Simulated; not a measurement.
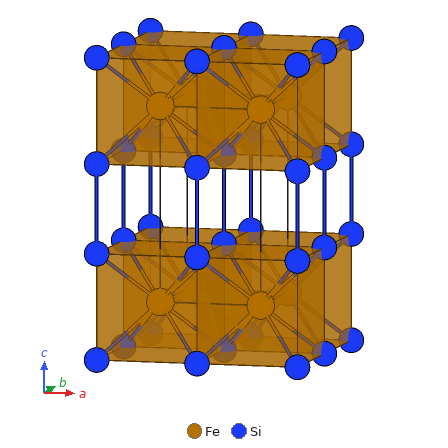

System: FeSi₂, space group P4/mmm (No. 123). The picture shows the cell.

The given structure:
```yaml
crystal:
  lattice:
    - [2.66206, 0.00000, 0.00000]
    - [0.00000, 2.66206, 0.00000]
    - [0.00000, 0.00000, 5.06544]
  atoms:
    - { symbol: Fe, position: [0.00000, 0.00000, 0.00000] }
    - { symbol: Si, position: [0.50000, 0.50000, 0.27106] }
    - { symbol: Si, position: [0.50000, 0.50000, 0.72894] }
```

One of the inputs:
```
crystal:
  lattice:
    - [2.6620591417, 0.0, 0.0]
    - [0.0, 2.6620591417, 0.0]
    - [0.0, 0.0, 5.0654379236]
  atoms:
    - { symbol: Fe, position: [0.0, 0.0, 0.0] }
    - { symbol: Si, position: [0.5, 0.5, 0.2710623481] }
    - { symbol: Si, position: [0.5, 0.5, 0.7289376519] }
basis:
  ecutwfc: 420
kpoints:
  mp_grid: { grid: [16, 16, 8] }
hamiltonian:
  xc: lda
scf:
  occupations: { method: fermi_dirac, width: 0.15 }
output:
  eigenvalues: true
phonons:
  method: dfpt
  eigenvectors: true
```

Command:
```bash
dft run input.yaml --threads 1 --pin off --max-ram 3072MiB --backend cpu --events-out ev --progress --plain --runs-dir out
```

Calculation: mode Grüneisen parameters, minus d ln(frequency) over d ln(volume), from cells at 0.98 and 1.02 times the rest volume with shape and atoms relaxed, modes matched by rank; plane waves with PAW datasets, Γ-centred k mesh. Level: LDA, no spin polarisation.

- wave cutoff: 420 eV
- k mesh: 16×16×8
- occupations: Fermi–Dirac
- smearing width: 0.15 eV
- phonon method: linear response
- q mesh: 1×1×1

Describe the result: the mode Grüneisen parameters against frequency.

They run from 1.08 to 1.94; none is negative, so every mode shown stiffens under compression.

| at | frequency (cm⁻¹) | γ |
| --- | --- | --- |
| (0 0 0) | 232.7 | 1.08 |
| (0 0 0) | 232.7 | 1.08 |
| (0 0 0) | 296.1 | 1.94 |
| (0 0 0) | 296.1 | 1.94 |
| (0 0 0) | 368.1 | 1.50 |
| (0 0 0) | 559.8 | 1.54 |

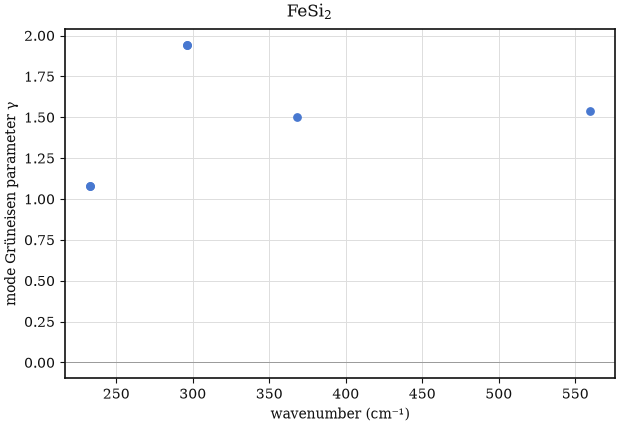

Caveats: metal sensitive to the k mesh; no spin polarisation, a magnetic state may lie lower; unstable at wavevector.

Wall-clock times: LDA fixed-volume relaxation (2 runs, 3 atoms), 34 to 42 s each; LDA cell relaxation (3 atoms), 44 s; LDA phonon run (3 runs), 1.8 to 2 min each. They ran on one thread of Arm Neoverse V1. Each time covers all that its run computed. The hosts were shared with other jobs. The program was a development build.
